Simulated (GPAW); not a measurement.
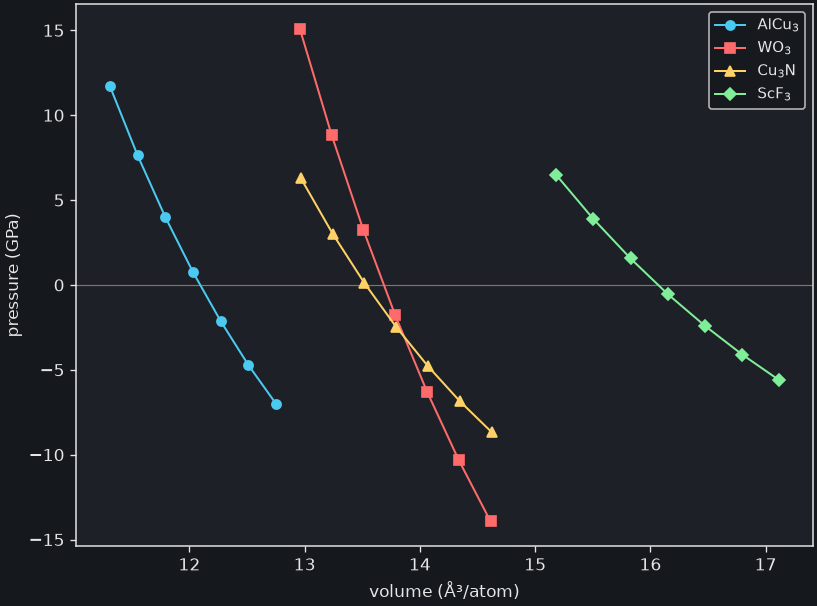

The plot gives the computed pressure against volume, with one curve for each compound, for AlCu₃, Cu₃N, ScF₃ and WO₃ (all in space group Pm-3m (No. 221)).

Computed with GPAW 26.7.0: PAW DFT in plane waves, on a grid or in atomic orbitals, no spin polarisation; energies at scaled volumes of the given cell, shape and fractions fixed, counted from the fit's minimum, third-order Birch-Murnaghan fit. Level: PBEsol.

- k mesh: 7×7×7
- occupations: Fermi–Dirac
- smearing width: 0.05 eV
- potentials: PAW data sets made by gpaw setup for the functional

Settings that differ: AlCu3: wave cutoff 600 eV; WO3: wave cutoff 800 eV; Cu3N: wave cutoff 800 eV; ScF3: wave cutoff 800 eV.

**Order the curves by fitted equilibrium volume, smallest first.**

AlCu₃ 12.104, Cu₃N 13.620, WO₃ 13.691, ScF₃ 16.311 Å³/atom.

**Order the curves by fitted bulk modulus, smallest first.**

ScF₃ 96.6, Cu₃N 131.3, AlCu₃ 149.3, WO₃ 245.6 GPa.

The computed values:

AlCu₃:
```csv
volume (Å³/atom),pressure (GPa)
11.31,11.72
11.55,7.64
11.79,4.00
12.03,0.75
12.27,-2.14
12.51,-4.73
12.75,-7.02
```

WO₃:
```csv
volume (Å³/atom),pressure (GPa)
12.96,15.08
13.23,8.83
13.51,3.23
13.79,-1.78
14.06,-6.28
14.34,-10.32
14.61,-13.93
```

Cu₃N:
```csv
volume (Å³/atom),pressure (GPa)
12.97,6.29
13.24,3.02
13.52,0.11
13.79,-2.48
14.07,-4.79
14.35,-6.85
14.62,-8.67
```

ScF₃:
```csv
volume (Å³/atom),pressure (GPa)
15.18,6.49
15.50,3.89
15.83,1.56
16.15,-0.54
16.47,-2.41
16.80,-4.10
17.12,-5.62
```

Time and hardware: 4 timed runs behind this (PBEsol equation of state; inputs of 4 atoms) took 2 to 3.8 min of wall time each, on one thread of Arm Neoverse V2 or Intel Xeon 6975P-C (Granite Rapids). The hosts were shared, so the times are rough.
